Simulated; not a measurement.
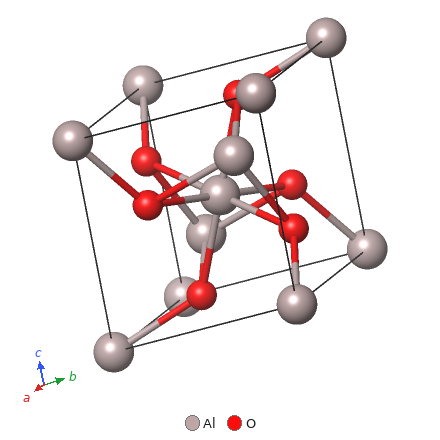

The system is Al₂O₃ (R-3, No. 148; 10 atoms in the cell); the picture shows the reference structure. The energy is mapped over a free internal coordinate and the cell. Coordinates scanned: (1) shift of O5 along [1 0 0] of the conventional cell, Cartesian (−0.5 0.87 0), its symmetry partners moved as symmetry demands (measured in the relaxed cell); (2) c/a of the conventional cell at fixed volume. Nothing is relaxed (all other coordinates fixed). The grid has 7 × 7 points. Points are written as (first, second). All energies are given in meV/atom relative to the lowest grid point. These are results of DFT PBE, scalar-relativistic, plane waves, PAW, not measurements. Settings: cutoff 520 eV, k-mesh 6×6×6, gaussian smearing 0.05 eV, no spin polarisation.

Its coordinates:

```yaml
crystal:
  lattice:
    - [2.42440, 1.39973, 4.52350]
    - [-2.42440, 1.39973, 4.52350]
    - [0.00000, -2.79945, 4.52350]
  atoms:
    - { symbol: Al, position: [0.00000, 0.00000, 0.00000] }
    - { symbol: Al, position: [0.50000, 0.50000, 0.50000] }
    - { symbol: Al, position: [0.69307, 0.69307, 0.69307] }
    - { symbol: Al, position: [0.30693, 0.30693, 0.30693] }
    - { symbol: O, position: [0.39626, 0.10766, 0.72041] }
    - { symbol: O, position: [0.89234, 0.27959, 0.60374] }
    - { symbol: O, position: [0.27959, 0.60374, 0.89234] }
    - { symbol: O, position: [0.72041, 0.39626, 0.10766] }
    - { symbol: O, position: [0.10766, 0.72041, 0.39626] }
    - { symbol: O, position: [0.60374, 0.89234, 0.27959] }
```

Range: shift of O5 along [1 0 0] of the conventional cell, Cartesian (−0.5 0.87 0), its symmetry partners moved as symmetry demands (measured in the relaxed cell) from −0.222 to 0.222 Å; c/a of the conventional cell at fixed volume from 2.435 to 3.163.

Q: What landscape does the calculation give?

A: The lowest grid point is at (0.000 Å, 2.799). No other kind of well shows on this grid. The highest grid point, (0.222 Å, 3.163), lies 572 meV/atom above the lowest. Round the minimum the two coordinates are weakly coupled (coupling 0.10 in units of the two stiffnesses). The gap on the k-mesh is 5.7 eV at the lowest point and runs from 3.0 to 5.7 eV over the map.

```
second ↓, first →  −0.222  −0.148  −0.074  0.000  0.074  0.148  0.222
            3.163     351     215     131    109    164    311    572
            3.041     301     163      76     50     99    240    493
            2.920     273     133      43     13     57    191    437
            2.799     268     127      34      0     39    167    407
            2.678     289     147      51     14     48    170    403
            2.556     339     196      98     57     86    203    429
            2.435     420     277     177    132    156    267    488
```

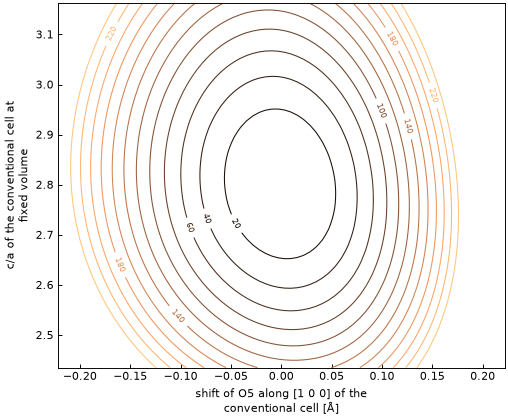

In the figure: contour lines labelled in meV/atom (none above 240). Between grid points the surface is interpolated.

Each point was launched as `dft run input.yaml --threads 2 --pin off --max-ram 4096MiB --backend cpu --events-out ev --progress --plain --runs-dir out`. The whole map (49 points run) took 8.8 min on 2 threads of Arm Neoverse N1, with other jobs on the host.

PAW datasets: the set soft_1.
